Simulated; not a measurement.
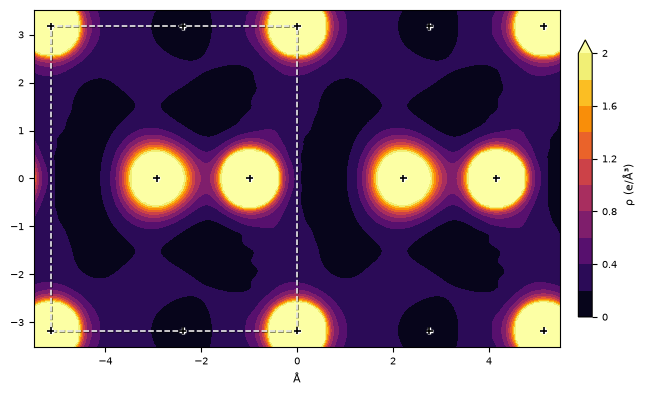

The valence charge density (pseudo) on a plane through atoms (crosses mark nuclei in the plane).

All numbers below come from DFT PBE, scalar-relativistic, plane waves, PAW.

Candidates:
A. CdTe, a = 4.53 Å, b = 4.53 Å, c = 15.60 Å, α = 90.00°, β = 90.00°, γ = 120.00°. Space group P3m1; not relaxed (largest force 1.0 eV/Å); computed pressure about 2 GPa in this cell.
B. Si, a = 5.47 Å, b = 5.47 Å, c = 5.47 Å, α = 90.00°, β = 90.00°, γ = 90.00°. Space group Fd-3m.
C. Al5Ga4N7 (cell with a defect), a = 5.14 Å, b = 6.34 Å, c = 6.34 Å, α = 120.00°, β = 90.00°, γ = 90.00°. 

### Which candidate gave the map?

Candidate C: Al5Ga4N7 on the (001) plane of the calculation cell, which holds Ga, Al and N. Ga–N (1.94 Å): ρ at the midpoint is about 0.75 e/Å³.

Run times: 3 timed runs behind this (inputs of 2 to 16 atoms) took 8.6 to 67 s of wall time each, on 1 to 4 threads of Arm Neoverse N1 or Intel Xeon at 2.5 GHz (Skylake/Cascade Lake). The hosts were shared, so the times are rough. The program was a development build.
